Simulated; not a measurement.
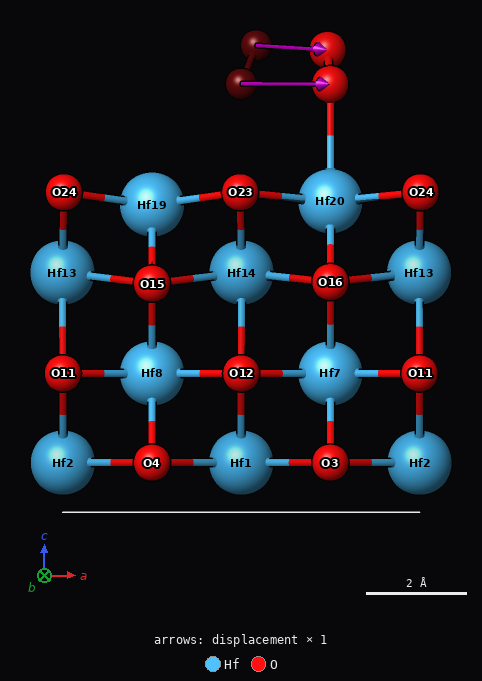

This is a constrained relaxation of a slab of composition Hf4O9 (cut from the Fm-3m phase). The starting structure is drawn faded, the final one solid; purple arrows show the displacements, at their true length.

The picture is a ball-and-stick view of the cell of the calculation, outlined in the plane, without the vacuum (origin shifted), seen along the b axis.

Case: 1 O2 a cell, tilted, over a top O site. The slab is the (1 1 0) face of HfO2 with O2 on it. 12 atoms are held fixed.

Method: DFT PBE+D3(BJ), scalar-relativistic, plane waves, PAW. Set-up: plane-wave cutoff 420 eV; k-point mesh 2 × 3 × 1; occupations gaussian; smearing width 0.05 eV; collinear spin; dipole correction; atoms relaxed in a fixed cell; force threshold 0.04 eV/Å; at most 100 steps.

What happened in the run?

The largest move is that of an O atom, 2.18 Å within the plane. By element the largest moves are O 2.18 Å, Hf 0.06 Å. The cell stays as it was. Near-neighbour distances that change, for instance: Hf–O 3.250 → 2.357 Å, Hf–Hf 3.407 → 3.463 Å, Hf–O 2.030 → 2.069 Å, Hf–O 2.119 → 2.080 Å. New near contacts form: Hf–O (3.25 → 2.36 Å). Among the angles between lasting bonds that change: O–Hf–O 166.9° → 170.5°, O–Hf–O 116.2° → 114.2°. The energy falls by 0.696 eV per cell of the calculation in 19 geometry steps. Largest force component left free by the constraints: 1.6 eV/Å at the start, 0.031 eV/Å at the end. The run took 7.3 min on 8 threads of Intel(R) Xeon(R) 6975P-C (Granite Rapids), on a shared host, peak memory 4.6 GiB.

Limits of the set-up: the k-point mesh may be coarse for a cell with partly filled bands; the periodic images lie only 5.1 Å apart, so the values are limited by the cell's size.
